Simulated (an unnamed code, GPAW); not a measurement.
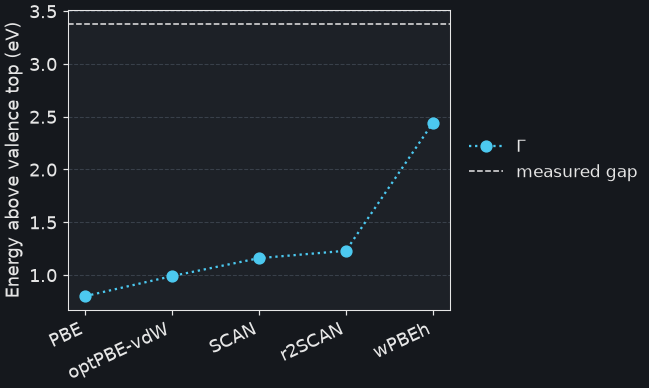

Lowest conduction level at Γ, counted from the valence-band top at Γ, by several methods on one cell of wurtzite ZnO, space group P6_3mc (No. 186), 4 atoms in the cell; a = 3.249 Å, c = 5.206 Å (hexagonal axes). All runs are without spin-orbit coupling and carry no moments. The cell is at 5 GPa in PBE. The dashed line is the measured gap, 3.38 eV (doi:10.1021/acsomega.3c06556).

| method | program | Γ (eV) |
| --- | --- | --- |
| PBE | unnamed code | 0.80 |
| optPBE-vdW | GPAW | 0.99 |
| SCAN | GPAW | 1.16 |
| r2SCAN | unnamed code | 1.23 |
| wPBEh | unnamed code | 2.44 |

Estimate the PBE0 values. It was run as: PBE0, unnamed-code PAW, 5×5×3 k mesh, 420 eV cutoff, Fermi-Dirac smearing of 0.05 eV (unnamed code).

Answer. Exact exchange opens the gap over the semilocal values shown, the highest of which is 1.23 eV (r2SCAN) at Γ. PBE0 gives 3.22 eV at Γ, which is +2.42 eV from PBE at Γ.

How far does each method lie from the measured gap?

Answer. The misses are −2.58 eV for PBE, −2.39 eV for optPBE-vdW, −2.22 eV for SCAN, −2.15 eV for r2SCAN, −0.94 eV for wPBEh and −0.16 eV for PBE0. PBE0 is closest on these settings. The measured value also holds zero-point and thermal shifts, which these runs lack.

How do the methods rank at Γ?

Answer. From low to high: PBE 0.80, optPBE-vdW 0.99, SCAN 1.16, r2SCAN 1.23, wPBEh 2.44, PBE0 3.22 eV. Too close to rank are SCAN against r2SCAN (different programs, potentials, meshes and cutoffs).

Settings. PBE: unnamed-code PAW, 16×16×9 k mesh, 420 eV cutoff, Fermi-Dirac smearing of 0.05 eV (unnamed code). optPBE-vdW: GPAW PAW data sets (gpaw-data 1.2.1), 6×6×3 k mesh, 800 eV cutoff, Fermi-Dirac smearing of 0.05 eV (GPAW 26.7.0). SCAN: GPAW PAW data sets (gpaw-data 1.2.1), 6×6×3 k mesh, 800 eV cutoff, Fermi-Dirac smearing of 0.05 eV (GPAW). r2SCAN: unnamed-code PAW, 9×9×5 k mesh, 500 eV cutoff, Fermi-Dirac smearing of 0.05 eV (unnamed code). wPBEh: unnamed-code PAW, 5×5×3 k mesh, 420 eV cutoff, Fermi-Dirac smearing of 0.05 eV (unnamed code).

These are six of the 39 methods that were run on this cell. The runs come from different programs and meshes, which adds differences of its own. optPBE-vdW, SCAN, r2SCAN, wPBEh and PBE0: the PAW data sets were made with another functional. LDA, GGA and most meta-GGA functionals understate gaps. optPBE-vdW and SCAN: the k mesh is coarse. wPBEh: the k mesh is coarse, so the values aren't converged. PBE0: the k mesh is coarse, so the values aren't converged, least of all with exact exchange.

Wall times with 4 atoms in the input, where recorded: PBE single point in the unnamed code, 3.1 s on 2 threads; r2SCAN band structure in the unnamed code, 25 s on 2 threads; wPBEh band structure in the unnamed code, 63 s on 2 threads; PBE0 band structure in the unnamed code, 11 min on 2 threads. They ran on various AMD EPYC, Arm Neoverse and Intel Xeon processors. The times give a sense of scale, and aren't a controlled comparison. The hosts were shared with other jobs. The unnamed code was a development build.
